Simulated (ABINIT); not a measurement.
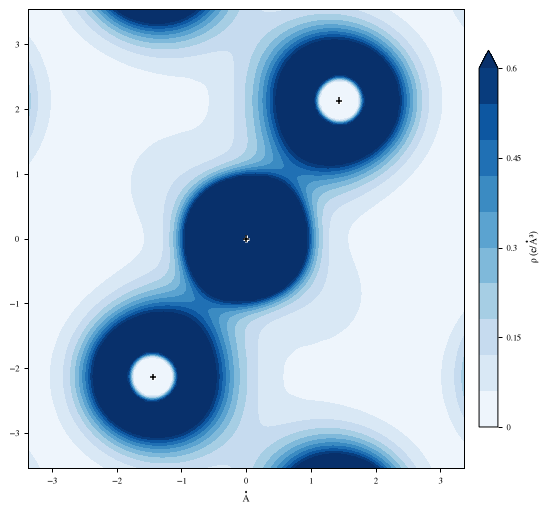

The valence pseudo-density on a plane through atoms (crosses mark nuclei in the plane).

Method: ABINIT, Kohn-Sham DFT of a periodic cell, r2SCAN, JTH PAW PBE v2.0.

Candidates:
A. ZrS2, a = 3.69 Å, b = 3.69 Å, c = 6.04 Å, α = 90.00°, β = 90.00°, γ = 120.00°. Space group P-3m1; a cell that goes back to a database of computed crystals (as listed there, or changed since), not necessarily the ambient phase.
B. Si2W, a = 3.21 Å, b = 3.21 Å, c = 7.83 Å, α = 90.00°, β = 90.00°, γ = 90.00°. Space group I4/mmm.

Q: Which candidate gave the map?

A: Candidate A: ZrS2 on the (110) plane of the conventional cell, which holds Zr and S. Zr–S (2.57 Å): ρ is about 0.44 e/Å³ halfway.

Time and hardware: of two timed runs behind this (r2SCAN single point), the shorter took 77 s of wall time and the longer 15 min, on one thread of Arm Neoverse V1 or Intel Xeon Platinum 8488C (Sapphire Rapids). Shared hosts.
